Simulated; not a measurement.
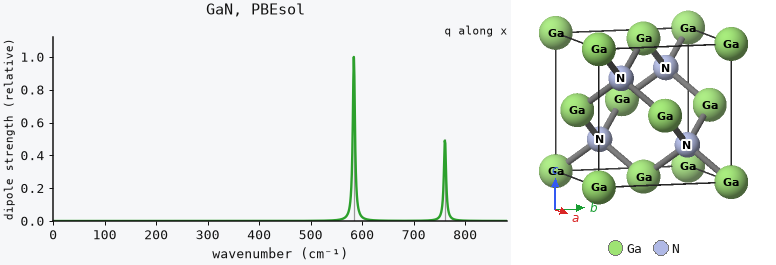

The plot gives the computed polar optical modes, transverse and longitudinal, approaching the zone centre along x for GaN, space group F-43m (No. 216). Lines are broadened by Lorentzians of 5 cm⁻¹ full width; the spectrum is scaled to its strongest line. The conventional cell is drawn beside the plot.

Structure:
```yaml
crystal:
  lattice:
    - [0.00000, 2.20721, 2.20721]
    - [2.20721, 0.00000, 2.20721]
    - [2.20721, 2.20721, 0.00000]
  atoms:
    - { symbol: Ga, position: [0.00000, 0.00000, 0.00000] }
    - { symbol: N, position: [0.75000, 0.75000, 0.75000] }
```

Method: optical phonons of an insulator on the approach to the zone centre along x, y and z with the field of polar modes, imaginary frequencies are negative; plane waves with PAW datasets. Level: PBEsol, no spin polarisation.

wave cutoff 420 eV; k mesh 10×10×10; occupations fixed; pressure 12 GPa.

Q: Which of the stronger lines are transverse and which longitudinal?

A: The transverse (TO, twofold) lines lie at 583.8 and the longitudinal (LO) ones at 760.7 cm⁻¹, the same along x, y and z by the cubic symmetry.

Caveats: response not fully shown to be converged on the k mesh.

Cost: the PBEsol phonon run behind this took 35 s of wall time on one thread of Intel Xeon Platinum 8488C (Sapphire Rapids), with a peak memory of 0.59 GiB. Launch command: `dft run input.yaml --threads 1 --pin off --max-ram 3072MiB --backend cpu --events-out ev --progress --plain --runs-dir out`. The host was shared, so the time is rough. The program was a development build.
